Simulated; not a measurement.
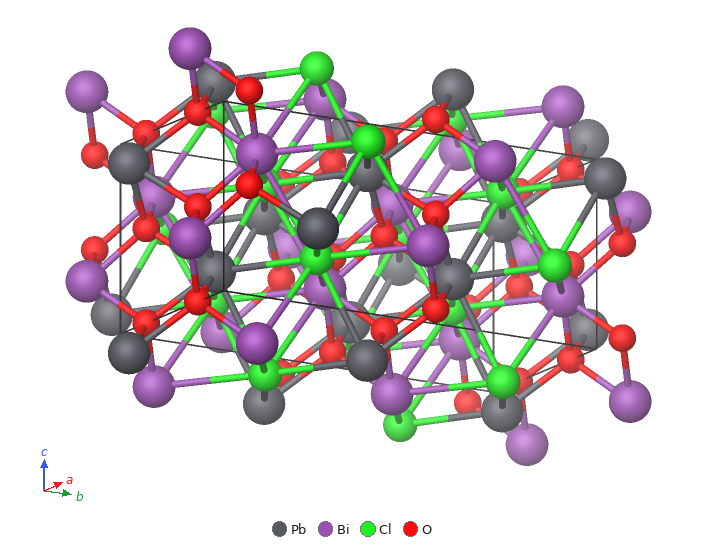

The structure above is drawn in ball-and-stick style and viewed from a general direction. One conventional unit cell is framed, with atoms on its boundary repeated. Periodic images bonded to atoms of the box are shown as well.

Description:

Chemical formula BiPbClO₂. It belongs to space group Cmcm (No. 63) and has a base-centred orthorhombic lattice. The cell holds 20 atoms (4 Bi, 4 Pb, 4 Cl, 8 O), Z = 4. The coordination shell of Pb holds four Cl and four O. Each Bi has four Cl and four O. Cl bonds to four Pb and four Bi in a cubic arrangement. The O atoms are each bonded to two Pb and two Bi in a distorted tetrahedral arrangement. The bonds build a three-dimensional framework.

The geometry is that of a structure as deposited in the Crystallography Open Database, scaled to 98.8 % of the listed volume, without relaxation. A calculation with the program used it as input.

At this level of theory the cell isn't at rest (force components up to 0.7 eV/Å), so its distances can differ from those at equilibrium, the more so the softer the solid.

Cost: the run behind this (10 atoms in its input) took 1.7 min (wall time) on one thread (processor not recorded). The program was a development build.
